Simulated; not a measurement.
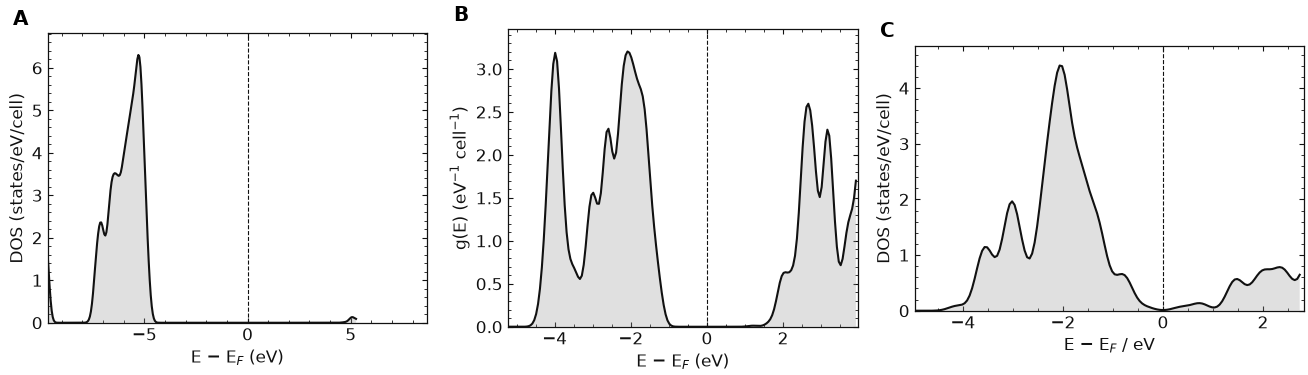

Three computed total densities of states (energies from the Fermi level, put mid-gap where there is a gap; curves built from the levels of the k mesh are broadened by Gaussians of 0.3 to 0.4 eV).

Match each plot to its system.
1. LiHF$_{2}$, space group C2/m, 4 atoms in the cell, uniaxial (y) strain −4.8%; r2SCAN, the program
2. MgTe, space group F-43m, 2 atoms in the cell; PBE, the program
3. LaP, space group Fm-3m, 2 atoms in the cell, rocksalt type; PBE0, the program

A is 1 (LiHF$_{2}$: gap 9.4 eV, 4 atoms in the cell); B is 2 (MgTe: gap 2.4 eV, 2 atoms in the cell); C is 3 (LaP: gap 0.7 eV, 2 atoms in the cell).

Timing: 3 timed runs behind this (inputs of 2 to 4 atoms) needed 6 to 45 s of wall time each, on 2 to 4 threads of Arm Neoverse N1 or Arm Neoverse V1. The hosts were shared with other jobs. The program was a development build.
